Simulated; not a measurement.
## Geometry relaxation of SiO2 (part 1 of 2)

SiO2 (12 atoms in the cell), computed with DFT r2SCAN, scalar-relativistic, plane waves, PAW, no spin polarisation.

The structure derives from a Materials Project entry. It belongs to a series of runs on one base structure; here: biaxial strain in the a-b plane, c and atoms relaxed: +1.0 %.

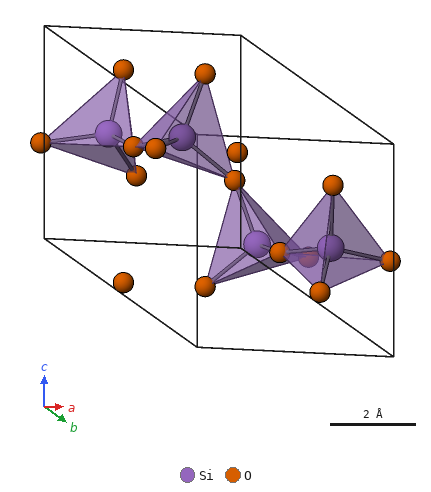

**Figure 1.** The structure as given in the input (polyhedral view of the cell of the calculation, seen at an oblique angle; polyhedra are completed across the faces of the cell). An atom can appear more than once, as a periodic image.

The input
```yaml
crystal:
  lattice:
    - [8.3743207574, 0.0, 0.0]
    - [0.0, 4.4406899088, 2.5135708384]
    - [0.0, -4.4065503736, 2.4532570064]
  atoms:
    - { symbol: Si, position: [0.9373349773, 0.6690136439, 0.3399749522] }
    - { symbol: Si, position: [0.4373349773, 0.3399749522, 0.6690136439] }
    - { symbol: Si, position: [0.5626650227, 0.6690136439, 0.3399749522] }
    - { symbol: Si, position: [0.0626650227, 0.3399749522, 0.6690136439] }
    - { symbol: O, position: [0.0, 0.603111158, 0.603111158] }
    - { symbol: O, position: [0.5420867247, 0.031483917, 0.4637044345] }
    - { symbol: O, position: [0.25, 0.2625559065, 0.5768728723] }
    - { symbol: O, position: [0.4579132753, 0.4637044345, 0.031483917] }
    - { symbol: O, position: [0.75, 0.5768728723, 0.2625559065] }
    - { symbol: O, position: [0.0420867247, 0.4637044345, 0.031483917] }
    - { symbol: O, position: [0.5, 0.603111158, 0.603111158] }
    - { symbol: O, position: [0.9579132753, 0.031483917, 0.4637044345] }
basis:
  ecutwfc: 500
kpoints:
  mp_grid: { grid: [4, 6, 6] }
hamiltonian:
  xc: r2scan
scf:
  occupations: { method: gaussian, width: 0.02 }
output:
  forces: true
  stress: true
  eigenvalues: true
relax:
  adjacent_minimum: "off"
  f_tol: 0.008
  max_steps: 40
  cell: { stress_tol: 0.015, fix: [a, b, gamma] }
```

Run as:
```bash
dft run input.yaml --threads 2 --pin off --max-ram 5120MiB --backend cpu --events-out ev --progress --plain --runs-dir out
```

Log
```
Engine: dft, x86_64-unknown-linux-gnu
Pseudopotentials: kind: paw
Pseudopotential: Si, paw, valence charge 4, recommended cutoff 500 eV (meta_gga), Si.paw
Pseudopotential: O, paw, valence charge 6, recommended cutoff 500 eV (meta_gga), O.paw
Functional definition: r2SCAN
  parameter k0 = 0.174
  parameter k1 = 0.065
  parameter a1 = 4.9479
  exchange = r2scan_x(k0 = k0, k1 = k1, a1 = a1)
  correlation = r2scan_c
Crystal: 12 atoms, lattice volume = 183.987 Å³
Basis set: ecut = 500 eV, 4645 PW (Γ), exchange–correlation on 256×160×160 points (64 copies of the dense FFT grid, shifted against one another)
Bands: 44, of which v1, the nominal top of the filled ones, is band 32 counted from 1 (31 counted from 0)
Symmetry: 2 space group operations
Space group: Pm (ITA 6), of the structure as read, at distance tolerance 5.7e-5 Å
k-points: 60 of 144 (time reversal used)
Non-local potential: Si, projectors of the file, l = 0: 2, l = 1: 2, l = 2: 2
Non-local potential: O, projectors of the file, l = 0: 2, l = 1: 2, l = 2: 1
PAW form: soft (Blöchl's): semilocal exchange-correlation on the pseudo side does not see the compensation charge
PAW frozen core: Si, regenerated for the run's functional (the file was generated under x = pbe(κ = 0.804, μ = 0.2195149727645171), c = pbe(β = 0.06672455060314922))
PAW frozen core: O, regenerated for the run's functional (the file was generated under x = pbe(κ = 0.804, μ = 0.2195149727645171), c = pbe(β = 0.06672455060314922))
PAW one-centre angular grid: Si, 302 points (default); XC on 160 Gauss nodes
PAW one-centre angular grid: O, 302 points (default); XC on 160 Gauss nodes
Initial density: superposition of atomic densities (neutral atoms: chi_scale 0, normalization atom), corrected by the library's trained network
Initial wavefunctions: pseudopotential atomic-orbital guess
Functional: x = r2scan, c = r2scan; τ floored in thin density (d = 2e-4 eV/Å³)
SCF iter   1: F=—  HF=-7119.931182 eV  |F-HF|=—  |Δ(HF+E_count)|=         —  Δρ=6.87e-3  dr2=8.70e-2  dr2_τ=1.03e0  ethr=1.77e-3  ⟨swp⟩=7.7  Hψ=13886  notcnv=0  defer=45
preconditioner: auto → Resta (q_TF=auto, 2.288 Å⁻¹)  ε∞=2.5  [insulator: Δε(μ)=6.374 eV  Ē_g=17.749 eV  σ=0.020 eV  W_gap=1.00  n_scr=36 (ndim 8)  ℏωp=21.9 eV  f_vac=0.261  D(μ)=0.00/eV (n_scr^D=0)  ε∞_Penn≈2.5]
SCF iter   2: F=—  HF=-7120.257222 eV  |F-HF|=—  |Δ(HF+E_count)|=   3.26e-1  Δρ=4.34e-3  dr2=2.21e-2  dr2_τ=2.02e-3  ethr=1.36e-4  ⟨swp⟩=3.3  Hψ=5920  notcnv=0  defer=295
SCF iter   3: F=—  HF=-7120.254936 eV  |F-HF|=—  |Δ(HF+E_count)|=   2.29e-3  Δρ=7.03e-4  dr2=8.26e-4  dr2_τ=2.08e-4  ethr=3.45e-5  ⟨swp⟩=2.0  Hψ=4210  notcnv=0  defer=295
SCF iter   4: F=—  HF=-7120.254943 eV  |F-HF|=—  |Δ(HF+E_count)|=   7.64e-6  Δρ=1.84e-4  dr2=3.11e-5  dr2_τ=4.59e-6  ethr=1.29e-6  ⟨swp⟩=2.0  Hψ=4216  notcnv=0  defer=295
SCF iter   5: F=—  HF=-7120.255132 eV  |F-HF|=—  |Δ(HF+E_count)|=   1.88e-4  Δρ=8.90e-5  dr2=1.08e-5  dr2_τ=1.41e-6  ethr=4.86e-8  ⟨swp⟩=2.0  Hψ=4262  notcnv=0  defer=295
SCF iter   6: F=—  HF=-7120.255132 eV  |F-HF|=—  |Δ(HF+E_count)|=   1.55e-8  Δρ=2.83e-5  dr2=1.47e-6  dr2_τ=4.43e-8  ethr=1.69e-8  ⟨swp⟩=2.0  Hψ=3660  notcnv=0  defer=295
SCF iter   7: F=—  HF=-7120.255132 eV  |F-HF|=—  |Δ(HF+E_count)|=   2.76e-7  Δρ=1.36e-5  dr2=3.20e-7  dr2_τ=1.33e-8  ethr=2.30e-9  ⟨swp⟩=2.0  Hψ=4265  notcnv=0  defer=295
SCF iter   8: F=-7120.255132 eV  HF=-7120.255132 eV  |F-HF|=1.73e-8  |Δ(HF+E_count)|=   2.77e-8  Δρ=4.90e-6  dr2=4.27e-8  dr2_τ=5.82e-10  ethr=1.56e-10  ⟨swp⟩=12.3  Hψ=13014  notcnv=0
SCF 1 converged in 8 iterations: F = -7120.255132 eV  dr2 = 4.27e-8
  greatest PAW one-centre occupation: 0.870 electrons in one spin orbital (limit 2), on the O atom at site 9 (counted from 0), in its partial waves of l = 0
relax step   1: F+E_penalty+E_count = -7120.25513198 eV  Δ(F+E_penalty+E_count) = +0.000e0 eV  max|allowed force component| = 4.507e-1 eV/Å  Δτ_max = 0.0000 Å  P = -2.234 GPa  Ω = 183.987 Å³  fix = [a, b, gamma]  reactions: a -3.735, b -3.509 GPa  (8 SCF iters, dr2 threshold 1.00e-7 eV, accepted)
Crystal: 12 atoms, lattice volume = 183.917 Å³
Initial density: handed on by an earlier stage of this run
Initial wavefunctions: those handed on with the density
iter 1 solved again at ethr=1.77e-6 eV; its pass at ethr=3.10e-3 eV (dr2=1.13e-3 eV) is discarded
SCF iter   1: F=—  HF=-7120.267518 eV  |F-HF|=—  |Δ(HF+E_count)|=         —  Δρ=9.34e-4  dr2=1.13e-3  dr2_τ=8.07e-3  ethr=1.77e-6  ⟨swp⟩=3.6  Hψ=11124  notcnv=0  defer=2
preconditioner: auto → Resta (q_TF=auto, 2.288 Å⁻¹)  ε∞=2.5  [insulator: Δε(μ)=6.335 eV  Ē_g=17.682 eV  σ=0.020 eV  W_gap=1.00  n_scr=36 (ndim 8)  ℏωp=21.9 eV  f_vac=0.263  D(μ)=0.00/eV (n_scr^D=0)  ε∞_Penn≈2.5]
SCF iter   2: F=—  HF=-7120.267900 eV  |F-HF|=—  |Δ(HF+E_count)|=   3.82e-4  Δρ=4.55e-4  dr2=3.13e-4  dr2_τ=1.55e-5  ethr=1.77e-6  ⟨swp⟩=2.0  Hψ=4988  notcnv=0
SCF iter   3: F=—  HF=-7120.267845 eV  |F-HF|=—  |Δ(HF+E_count)|=   5.51e-5  Δρ=1.67e-4  dr2=3.34e-5  dr2_τ=7.06e-6  ethr=4.89e-7  ⟨swp⟩=2.0  Hψ=4045  notcnv=0
SCF iter   4: F=—  HF=-7120.267845 eV  |F-HF|=—  |Δ(HF+E_count)|=   4.61e-7  Δρ=4.76e-5  dr2=3.01e-6  dr2_τ=1.75e-7  ethr=5.21e-8  ⟨swp⟩=2.0  Hψ=4103  notcnv=0
SCF iter   5: F=-7120.267847 eV  HF=-7120.267847 eV  |F-HF|=2.28e-7  |Δ(HF+E_count)|=   2.23e-6  Δρ=2.22e-5  dr2=7.29e-7  dr2_τ=9.37e-8  ethr=1.87e-9  ⟨swp⟩=8.9  Hψ=14473  notcnv=0
SCF 2 converged in 5 iterations: F = -7120.267847 eV  dr2 = 7.29e-7
relax step   2: F+E_penalty+E_count = -7120.26784679 eV  Δ(F+E_penalty+E_count) = -1.271e-2 eV  max|allowed force component| = 2.880e-1 eV/Å  Δτ_max = 0.0081 Å  P = -1.941 GPa  Ω = 183.917 Å³  energy of the carried Pulay correction = +2.296e-5 eV  fix = [a, b, gamma]  reactions: a -3.206, b -2.902 GPa  (5 SCF iters, dr2 threshold 1.20e-6 eV, accepted)
Crystal: 12 atoms, lattice volume = 185.560 Å³
Basis set: ecut = 500 eV, 4687 PW (Γ), exchange–correlation on 256×160×160 points (64 copies of the dense FFT grid, shifted against one another)
iter 1 solved again at ethr=7.24e-5 eV; its pass at ethr=3.10e-3 eV (dr2=4.63e-2 eV) is discarded
SCF iter   1: F=—  HF=-7120.166164 eV  |F-HF|=—  |Δ(HF+E_count)|=         —  Δρ=6.01e-3  dr2=4.77e-2  dr2_τ=7.07e-1  ethr=7.24e-5  ⟨swp⟩=3.8  Hψ=12811  notcnv=0
preconditioner: auto → Resta (q_TF=auto, 2.285 Å⁻¹)  ε∞=2.5  [insulator: Δε(μ)=6.291 eV  Ē_g=17.693 eV  σ=0.020 eV  W_gap=1.00  n_scr=36 (ndim 8)  ℏωp=21.8 eV  f_vac=0.273  D(μ)=0.00/eV (n_scr^D=0)  ε∞_Penn≈2.5]
SCF iter   2: F=—  HF=-7120.291605 eV  |F-HF|=—  |Δ(HF+E_count)|=   1.25e-1  Δρ=3.18e-3  dr2=1.40e-2  dr2_τ=8.10e-4  ethr=7.24e-5  ⟨swp⟩=3.5  Hψ=6084  notcnv=0  defer=1
SCF iter   3: F=—  HF=-7120.288342 eV  |F-HF|=—  |Δ(HF+E_count)|=   3.26e-3  Δρ=1.65e-3  dr2=2.92e-3  dr2_τ=6.01e-4  ethr=2.19e-5  ⟨swp⟩=2.1  Hψ=4885  notcnv=0  defer=3
SCF iter   4: F=—  HF=-7120.287857 eV  |F-HF|=—  |Δ(HF+E_count)|=   4.85e-4  Δρ=5.08e-4  dr2=2.07e-4  dr2_τ=1.88e-5  ethr=4.56e-6  ⟨swp⟩=2.0  Hψ=4785  notcnv=0  defer=3
SCF iter   5: F=—  HF=-7120.288138 eV  |F-HF|=—  |Δ(HF+E_count)|=   2.81e-4  Δρ=1.06e-4  dr2=2.06e-5  dr2_τ=2.24e-6  ethr=3.24e-7  ⟨swp⟩=2.0  Hψ=4299  notcnv=0  defer=3
SCF iter   6: F=—  HF=-7120.288140 eV  |F-HF|=—  |Δ(HF+E_count)|=   2.21e-6  Δρ=5.03e-5  dr2=3.30e-6  dr2_τ=5.08e-7  ethr=3.21e-8  ⟨swp⟩=2.0  Hψ=4284  notcnv=0  defer=3
SCF iter   7: F=-7120.288141 eV  HF=-7120.288140 eV  |F-HF|=6.96e-7  |Δ(HF+E_count)|=   1.09e-7  Δρ=1.46e-5  dr2=3.80e-7  dr2_τ=2.84e-8  ethr=1.87e-9  ⟨swp⟩=8.3  Hψ=13344  notcnv=0
SCF 3 converged in 7 iterations: F = -7120.288141 eV  dr2 = 3.80e-7
  greatest PAW one-centre occupation: 0.869 electrons in one spin orbital (limit 2), on the O atom at site 9 (counted from 0), in its partial waves of l = 0
relax step   3: F+E_penalty+E_count = -7120.28814062 eV  Δ(F+E_penalty+E_count) = -2.029e-2 eV  max|allowed force component| = 1.386e-2 eV/Å  Δτ_max = 0.0525 Å  P = -0.645 GPa  Ω = 185.560 Å³  energy of the carried Pulay correction = -5.196e-4 eV  fix = [a, b, gamma]  reactions: a -1.016, b -0.879 GPa  (7 SCF iters, dr2 threshold 1.20e-6 eV, accepted)
Crystal: 12 atoms, lattice volume = 185.248 Å³
Basis set: ecut = 500 eV, 4679 PW (Γ), exchange–correlation on 256×160×160 points (64 copies of the dense FFT grid, shifted against one another)
iter 1 solved again at ethr=5.82e-6 eV; its pass at ethr=3.10e-3 eV (dr2=3.72e-3 eV) is discarded
SCF iter   1: F=—  HF=-7120.286870 eV  |F-HF|=—  |Δ(HF+E_count)|=         —  Δρ=1.83e-3  dr2=4.42e-3  dr2_τ=8.21e-2  ethr=5.82e-6  ⟨swp⟩=4.6  Hψ=12175  notcnv=0  defer=1
preconditioner: auto → Resta (q_TF=auto, 2.285 Å⁻¹)  ε∞=2.5  [insulator: Δε(μ)=6.339 eV  Ē_g=17.747 eV  σ=0.020 eV  W_gap=1.00  n_scr=36 (ndim 8)  ℏωp=21.8 eV  f_vac=0.271  D(μ)=0.00/eV (n_scr^D=0)  ε∞_Penn≈2.5]
SCF iter   2: F=—  HF=-7120.288880 eV  |F-HF|=—  |Δ(HF+E_count)|=   2.01e-3  Δρ=1.09e-3  dr2=1.59e-3  dr2_τ=7.31e-5  ethr=5.82e-6  ⟨swp⟩=3.1  Hψ=5707  notcnv=0
SCF iter   3: F=—  HF=-7120.288479 eV  |F-HF|=—  |Δ(HF+E_count)|=   4.01e-4  Δρ=4.09e-4  dr2=1.80e-4  dr2_τ=3.31e-5  ethr=2.48e-6  ⟨swp⟩=2.0  Hψ=4576  notcnv=0
SCF iter   4: F=—  HF=-7120.288478 eV  |F-HF|=—  |Δ(HF+E_count)|=   4.64e-7  Δρ=1.68e-4  dr2=2.49e-5  dr2_τ=2.30e-6  ethr=2.81e-7  ⟨swp⟩=2.0  Hψ=4034  notcnv=0
SCF iter   5: F=—  HF=-7120.288499 eV  |F-HF|=—  |Δ(HF+E_count)|=   2.08e-5  Δρ=1.19e-4  dr2=1.99e-5  dr2_τ=2.01e-6  ethr=3.89e-8  ⟨swp⟩=2.0  Hψ=4552  notcnv=0
SCF iter   6: F=—  HF=-7120.288499 eV  |F-HF|=—  |Δ(HF+E_count)|=   4.72e-7  Δρ=4.35e-5  dr2=2.62e-6  dr2_τ=6.51e-8  ethr=3.11e-8  ⟨swp⟩=2.0  Hψ=3582  notcnv=0
SCF iter   7: F=—  HF=-7120.288676 eV  |F-HF|=—  |Δ(HF+E_count)|=   1.77e-4  Δρ=8.20e-6  dr2=1.02e-7  dr2_τ=8.06e-9  ethr=4.10e-9  ⟨swp⟩=2.0  Hψ=4075  notcnv=0
SCF iter   8: F=-7120.288676 eV  HF=-7120.288676 eV  |F-HF|=2.99e-9  |Δ(HF+E_count)|=   1.63e-9  Δρ=1.44e-6  dr2=2.24e-9  dr2_τ=2.02e-10  ethr=1.88e-11  ⟨swp⟩=5.9  Hψ=12625  notcnv=0
SCF 4 converged in 8 iterations: F = -7120.288676 eV  dr2 = 2.24e-9
relax step   4: F+E_penalty+E_count = -7120.28867567 eV  Δ(F+E_penalty+E_count) = -5.351e-4 eV  max|allowed force component| = 4.857e-3 eV/Å  Δτ_max = 0.0202 Å  P = -0.546 GPa  Ω = 185.248 Å³  energy of the carried Pulay correction = -4.170e-4 eV  fix = [a, b, gamma]  reactions: a -0.898, b -0.778 GPa  (8 SCF iters, dr2 threshold 1.20e-8 eV, accepted)
Crystal: 12 atoms, lattice volume = 185.234 Å³
iter 1 solved again at ethr=1.64e-7 eV; its pass at ethr=3.10e-3 eV (dr2=1.05e-4 eV) is discarded
SCF iter   1: F=—  HF=-7120.288426 eV  |F-HF|=—  |Δ(HF+E_count)|=         —  Δρ=3.10e-4  dr2=1.26e-4  dr2_τ=2.35e-3  ethr=1.64e-7  ⟨swp⟩=3.4  Hψ=11268  notcnv=0
preconditioner: auto → Resta (q_TF=auto, 2.285 Å⁻¹)  ε∞=2.5  [insulator: Δε(μ)=6.337 eV  Ē_g=17.742 eV  σ=0.020 eV  W_gap=1.00  n_scr=36 (ndim 8)  ℏωp=21.8 eV  f_vac=0.271  D(μ)=0.00/eV (n_scr^D=0)  ε∞_Penn≈2.5]
SCF iter   2: F=—  HF=-7120.288535 eV  |F-HF|=—  |Δ(HF+E_count)|=   1.09e-4  Δρ=1.85e-4  dr2=4.68e-5  dr2_τ=2.01e-6  ethr=1.64e-7  ⟨swp⟩=2.0  Hψ=5278  notcnv=0
SCF iter   3: F=—  HF=-7120.288523 eV  |F-HF|=—  |Δ(HF+E_count)|=   1.19e-5  Δρ=6.46e-5  dr2=4.72e-6  dr2_τ=6.62e-7  ethr=7.31e-8  ⟨swp⟩=2.0  Hψ=4254  notcnv=0
SCF iter   4: F=—  HF=-7120.288700 eV  |F-HF|=—  |Δ(HF+E_count)|=   1.76e-4  Δρ=2.97e-5  dr2=8.07e-7  dr2_τ=6.64e-8  ethr=7.38e-9  ⟨swp⟩=2.7  Hψ=4225  notcnv=0
SCF iter   5: F=—  HF=-7120.288700 eV  |F-HF|=—  |Δ(HF+E_count)|=   4.42e-7  Δρ=2.26e-5  dr2=7.02e-7  dr2_τ=7.46e-8  ethr=1.26e-9  ⟨swp⟩=2.0  Hψ=4541  notcnv=0
SCF iter   6: F=—  HF=-7120.288700 eV  |F-HF|=—  |Δ(HF+E_count)|=   4.10e-8  Δρ=7.80e-6  dr2=8.26e-8  dr2_τ=1.79e-9  ethr=1.10e-9  ⟨swp⟩=2.0  Hψ=3574  notcnv=0
SCF iter   7: F=-7120.288700 eV  HF=-7120.288700 eV  |F-HF|=1.77e-10  |Δ(HF+E_count)|=   3.21e-8  Δρ=8.00e-7  dr2=1.11e-9  dr2_τ=6.18e-11  ethr=6.15e-12  ⟨swp⟩=5.2  Hψ=12248  notcnv=0
SCF 5 converged in 7 iterations: F = -7120.288700 eV  dr2 = 1.11e-9
relax step   5: F+E_penalty+E_count = -7120.28869987 eV  Δ(F+E_penalty+E_count) = -2.420e-5 eV  max|allowed force component| = 5.745e-4 eV/Å  Δτ_max = 0.0032 Å  P = -0.565 GPa  Ω = 185.234 Å³  energy of the carried Pulay correction = -4.123e-4 eV  fix = [a, b, gamma]  reactions: a -0.909, b -0.784 GPa  (7 SCF iters, dr2 threshold 3.93e-9 eV, accepted)
Initial wavefunctions: pseudopotential atomic-orbital guess (no wavefunctions were taken with the density)
iter 1 solved again at ethr=2.05e-7 eV; its pass at ethr=3.10e-3 eV (dr2=1.31e-4 eV) is discarded
SCF iter   1: F=—  HF=-7120.288445 eV  |F-HF|=—  |Δ(HF+E_count)|=         —  Δρ=8.82e-5  dr2=3.52e-7  dr2_τ=4.01e-7  ethr=2.05e-7  ⟨swp⟩=4.3  Hψ=22045  notcnv=0
preconditioner: auto → Resta (q_TF=auto, 2.285 Å⁻¹)  ε∞=2.5  [insulator: Δε(μ)=6.341 eV  Ē_g=17.745 eV  σ=0.020 eV  W_gap=1.00  n_scr=36 (ndim 8)  ℏωp=21.8 eV  f_vac=0.271  D(μ)=0.00/eV (n_scr^D=0)  ε∞_Penn≈2.5]
SCF iter   2: F=—  HF=-7120.289140 eV  |F-HF|=—  |Δ(HF+E_count)|=   6.95e-4  Δρ=4.44e-5  dr2=8.58e-8  dr2_τ=2.07e-6  ethr=5.50e-10  ⟨swp⟩=3.0  Hψ=6038  notcnv=0
SCF iter   3: F=—  HF=-7120.289088 eV  |F-HF|=—  |Δ(HF+E_count)|=   5.19e-5  Δρ=4.35e-6  dr2=9.60e-9  dr2_τ=1.42e-8  ethr=1.34e-10  ⟨swp⟩=2.8  Hψ=5186  notcnv=0
SCF iter   4: F=—  HF=-7120.289088 eV  |F-HF|=—  |Δ(HF+E_count)|=   3.16e-7  Δρ=7.41e-7  dr2=2.02e-10  dr2_τ=4.64e-10  ethr=1.50e-11  ⟨swp⟩=2.0  Hψ=4321  notcnv=0
SCF iter   5: F=—  HF=-7120.289088 eV  |F-HF|=—  |Δ(HF+E_count)|=   6.52e-9  Δρ=1.55e-7  dr2=3.82e-11  dr2_τ=2.95e-12  ethr=1.00e-12  ⟨swp⟩=2.0  Hψ=4493  notcnv=0
SCF iter   6: F=-7120.289088 eV  HF=-7120.289088 eV  |F-HF|=1.82e-11  |Δ(HF+E_count)|=  3.45e-10  Δρ=7.75e-8  dr2=9.02e-12  dr2_τ=1.02e-12  ethr=1.00e-12  ⟨swp⟩=7.2  Hψ=12728  notcnv=0
SCF 6 converged in 6 iterations: F = -7120.289088 eV  dr2 = 9.02e-12
relax step   6: F+E_penalty+E_count = -7120.28908779 eV  Δ(F+E_penalty+E_count) = -3.879e-4 eV  max|allowed force component| = 5.700e-4 eV/Å  Δτ_max = 0.0000 Å  P = -0.568 GPa  Ω = 185.234 Å³  fix = [a, b, gamma]  reactions: a -0.911, b -0.786 GPa  stress off target by 6.25e-3 GPa on what of the cell is left free  SCF on the basis re-selected at this cell (its energy is not comparable with the rows above)  (6 SCF iters)
```

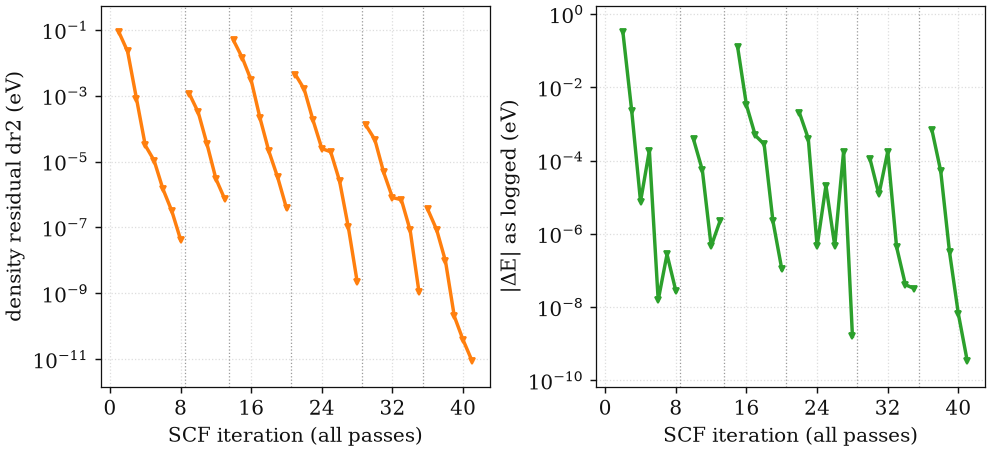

**Figure 2.** Convergence of the self-consistent field: density residual dr2 and size of the energy change against the SCF iteration. The dotted lines part the SCF passes of the relaxation: geometry steps, rejected trials and re-solves on a re-selected basis. The 6 passes take 5 to 8 iterations each, 41 in all.

Timing: the r2SCAN cell relaxation behind this (12 atoms in its input) took 8.1 min of wall time on 2 threads of Intel Xeon at 2.5 GHz (Skylake/Cascade Lake), with a peak memory of 1.1 GiB. The host was shared, and the program was a development build.
